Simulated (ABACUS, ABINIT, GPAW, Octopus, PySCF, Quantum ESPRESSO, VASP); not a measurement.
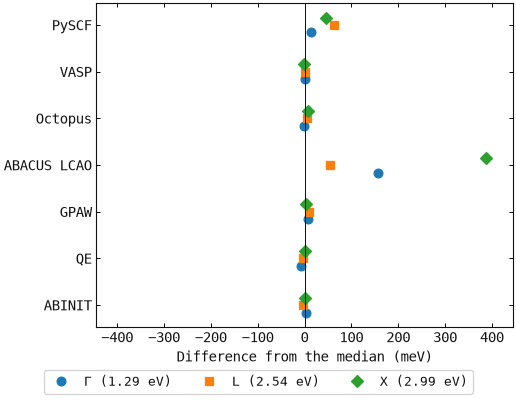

Lowest conduction level at each named k point, counted from the valence-band top at Γ, for zincblende ZnSe, space group F-43m, 2 atoms in the primitive cell; cubic a = 5.668 Å. Seven programs ran PBE (no spin polarisation, no spin-orbit coupling) on the same cell and 8×8×8 k mesh. The plot shows each result less the median of the plane-wave and real-space runs, which the legend gives.

How well do the programs agree?

The plane-wave and real-space programs (GPAW, VASP, ABINIT, Octopus and Quantum ESPRESSO) agree within 17 meV at these points; their potentials differ as well, also in the shells treated as valence. ABACUS LCAO departs by up to +387 meV (at X) and PySCF departs by up to +62 meV (at L).

```csv
program,kind,valence electrons,Γ (eV),L (eV),X (eV)
ABINIT,plane waves,18,1.293,2.540,2.985
Quantum ESPRESSO,plane waves,26,1.283,2.539,2.985
GPAW,plane waves,18,1.299,2.552,2.987
ABACUS LCAO,local basis,36,1.447,2.598,3.372
Octopus,real-space grid,36,1.289,2.549,2.993
VASP,plane waves,18,1.291,2.543,2.984
PySCF,local basis,18,1.304,2.605,3.031
```

Settings. JTH PAW PBE v2.0, 599 eV cutoff, Fermi-Dirac smearing of 0.05 eV (ABINIT). SSSP 1.3 efficiency PBE, 748 eV cutoff, Fermi-Dirac smearing of 0.05 eV (Quantum ESPRESSO). GPAW PAW data sets (gpaw-data 1.2.1), 600 eV cutoff, Fermi-Dirac smearing of 0.05 eV (GPAW). PseudoDojo NC SR 0.4.1 PBE standard, DZP LCAO (the cutoffs set its grid) basis, Fermi-Dirac smearing of 0.05 eV (ABACUS). pseudodojo_pbe (PseudoDojo 0.5, PBE), Fermi-Dirac smearing of 0.05 eV (Octopus). VASP PAW PBE potentials, release 64 (Se, Zn), 520 eV cutoff, Fermi-Dirac smearing of 0.05 eV (VASP 6.6.1). DZVP-MOLOPT-SR/GTH-PBE (potentials made for PBE), 8×8×8 k mesh in the self-consistent step, Fermi-Dirac smearing of 0.05 eV (PySCF 2.14.0).

Spin-orbit coupling is left out, which matters for Se. LDA, GGA and most meta-GGA functionals understate gaps. ABACUS LCAO and PySCF: the basis of atomic orbitals isn't converged, which shifts gaps and empty levels. ABACUS LCAO: the atomic orbitals were generated for these runs and aren't a published set.

Wall times with 2 atoms in the input: PBE single point in Quantum ESPRESSO, 60 s on one thread. Each time covers all that its run computed. The hosts were shared with other jobs, which can slow a run. Quantum ESPRESSO was version 7.5.
